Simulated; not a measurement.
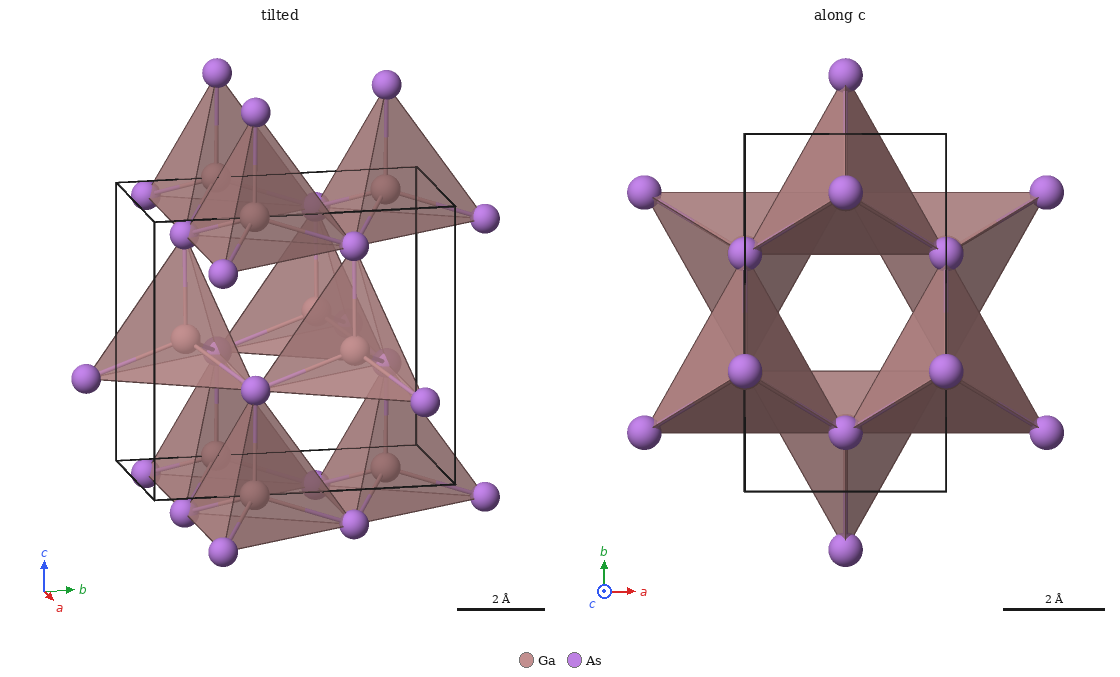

Drawn in the polyhedral manner and seen slightly off an axis and along the c axis. The lines enclose the conventional unit cell; boundary atoms appear with their images. Some atoms of the next cells are drawn as well.

GaAs, space group Cmc2_1 (No. 36), a = 3.995 Å, b = 7.093 Å, c = 6.583 Å, α = 90.00°, β = 90.00°, γ = 90.00°. The cell started as a structure listed in the Materials Project. The cell was then strained or its atoms displaced on purpose. The program was used for an electronic-structure calculation on it.

This one geometry was computed with an electronic-structure code (DFT, plane waves, PAW) at three levels of theory: PBE, HSE06 and r2SCAN. It was relaxed with r2SCAN and then strained.

### Which level gives the highest pressure at this volume, and what does that say about its equilibrium volume?

Highest: PBE (1.0 GPa), which points to the largest equilibrium volume. Lowest, with the smallest volume: r2SCAN (-1.7 GPa). Levels within 0.5 GPa of each other can't be told apart.

### How does the band gap change with the level of theory?

PBE: a gap of 0.24 eV, direct; r2SCAN: a gap of 0.73 eV, direct; HSE06: a gap of 1.10 eV, direct.

### Collect the results in a table.

| level | cutoff (eV) | k-mesh of the run's cell | gap (eV) | pressure (GPa) |
| --- | --- | --- | --- | --- |
| PBE | 420 | 12×12×4 | 0.24 | 1.0 |
| HSE06 | 420 | 6×6×4 | 1.10 | -1.1 |
| r2SCAN | 500 | 12×12×4 | 0.73 | -1.7 |

Gaps are taken on the k-mesh, the band path or extra points of each run.

Wall-clock times with 4 atoms in the input: PBE single point, 25 s; r2SCAN single point, 53 s; HSE06 single point, 7.4 min. They ran on 4 threads of Intel Xeon at 2.5 GHz (Skylake/Cascade Lake). Launch command: `dft run input.yaml --threads 4 --pin off --max-ram 4608MiB --backend cpu --events-out ev --progress --plain --runs-dir out`. This isn't a like-for-like benchmark. The hosts were shared, and the program was a development build.
